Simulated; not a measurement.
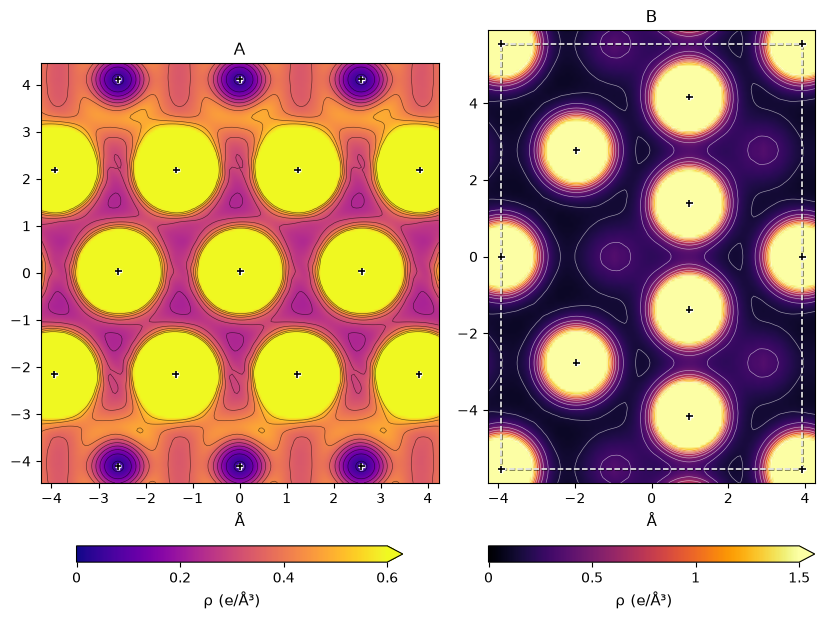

The valence pseudo-density of 2 systems, each on a plane through atoms (crosses mark nuclei in the plane).

These are results of Kohn-Sham DFT of a periodic cell, PBEsol, built-in PAW, not measurements.

System 1: SiNi3, the (101̄) plane of the conventional cell. Space group P1; a structure from a database of computed crystals, not necessarily the ambient phase; changed on purpose from its base cell (atoms moved at random by about 0.05 A); not relaxed (largest force 0.8 eV/Å); computed pressure about −5 GPa in this cell; spin-polarised.

```
Ni Si
1.0
    -1.29280   -2.23920    0.00000
     1.29280   -2.23920    0.00000
     0.00000   -1.49280    7.66199
Ni Si
3 1
Cartesian
  -0.0050 -4.4378 5.8803
  0.0356 -2.9962 3.8682
  -0.0256 -1.4514 1.7964
  1.2489 -3.7772 7.6250
```

System 2: PbAu2, the (101) plane of the conventional cell. Space group Fd-3m; computed pressure about 5 GPa in this cell.

```xyz
24
Lattice="7.8463 0.0000 0.0000 0.0000 7.8463 0.0000 0.0000 0.0000 7.8463" Properties=species:S:1:pos:R:3 pbc="T T T"
Pb    1.9616    1.9616    1.9616
Pb    5.8847    5.8847    1.9616
Pb    5.8847    1.9616    5.8847
Pb    1.9616    5.8847    5.8847
Pb    0.0000    0.0000    0.0000
Pb    3.9232    3.9232    0.0000
Pb    3.9232    0.0000    3.9232
Pb    0.0000    3.9232    3.9232
Au    6.8655    0.9808    2.9424
Au    2.9424    4.9039    2.9424
Au    2.9424    0.9808    6.8655
Au    6.8655    4.9039    6.8655
Au    6.8655    2.9424    0.9808
Au    2.9424    6.8655    0.9808
Au    2.9424    2.9424    4.9039
Au    6.8655    6.8655    4.9039
Au    4.9039    2.9424    2.9424
Au    0.9808    6.8655    2.9424
Au    0.9808    2.9424    6.8655
Au    4.9039    6.8655    6.8655
Au    4.9039    0.9808    0.9808
Au    0.9808    4.9039    0.9808
Au    0.9808    0.9808    4.9039
Au    4.9039    4.9039    4.9039
```

Match each panel to its system.

Panel A is system 1, SiNi3: the plane holds Ni and Si. Si–Ni (2.29 Å): ρ at the midpoint is about 0.5 e/Å³. Panel B is system 2, PbAu2: the plane holds Pb and Au. Au–Au (2.77 Å): ρ is about 0.36 e/Å³ halfway.

Wall-clock times: PBEsol cell relaxation (6 atoms), 17 s on 2 threads of Intel Xeon Platinum 8488C (Sapphire Rapids); PBEsol single point (4 atoms), 8.5 min on one thread of Intel Xeon at 2.3 GHz. Launch command of the longer: `dft run input.yaml --threads 1 --pin off --max-ram 3584MiB --backend cpu --events-out ev --progress --plain --runs-dir out`. This isn't a like-for-like benchmark. The hosts were shared with other jobs. The program was a development build.
